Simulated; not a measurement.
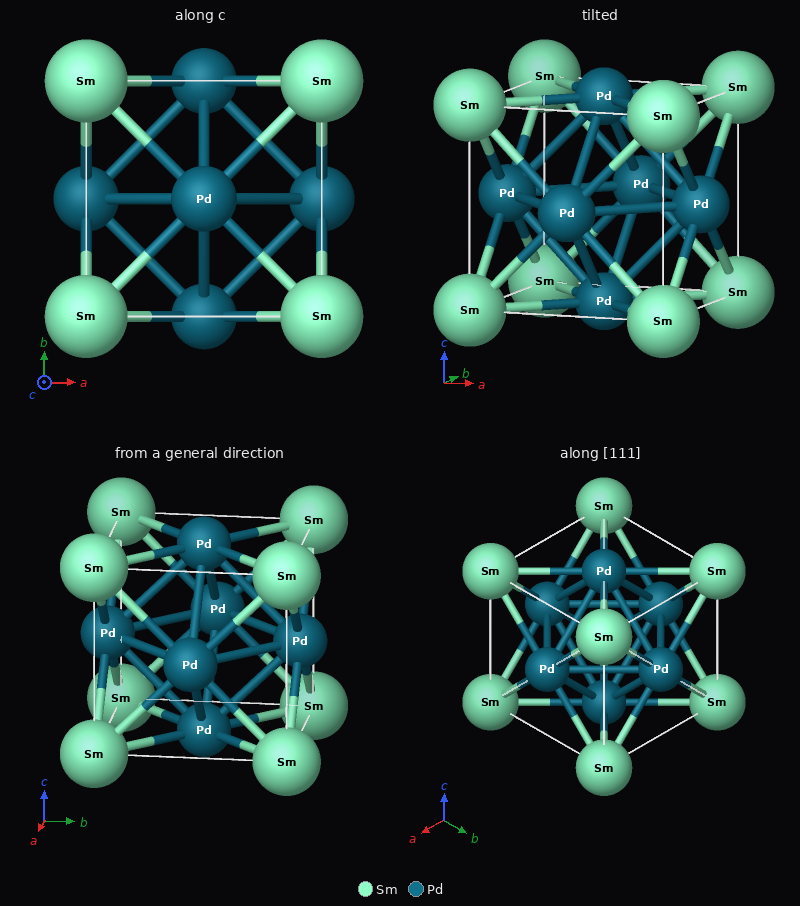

Shown here is a ball-and-stick view of the crystal, taken along the c axis, slightly off an axis, from a general direction and along [111]. The wireframe shows the conventional unit cell.

Size of the cell: a = 4.168 Å, b = 4.168 Å, c = 4.168 Å, α = 90.00°, β = 90.00°, γ = 90.00°.

> What is the chemical formula?

SmPd3. The cell holds 1 Sm, 3 Pd, counting shared atoms by their share.

> Which of the 230 space groups is it?

Pm-3m (No. 221), with Sm on 1a and Pd on 3c.

> To which structure type does it belong?

Cu₃Au (L1₂) type.

> What is the topology of the bonding, in broad terms?

The bonds build a three-dimensional framework.

Origin of the cell: a structure as deposited in the Crystallography Open Database. The cell was then strained or its atoms displaced on purpose. It went into a calculation with the program.

Run time: the run behind this (4 atoms in its input) took 6.5 s of wall time on 2 threads of Intel Xeon Platinum 8488C (Sapphire Rapids), with a peak memory of 0.47 GiB. The host was shared with other jobs. The program was a development build.
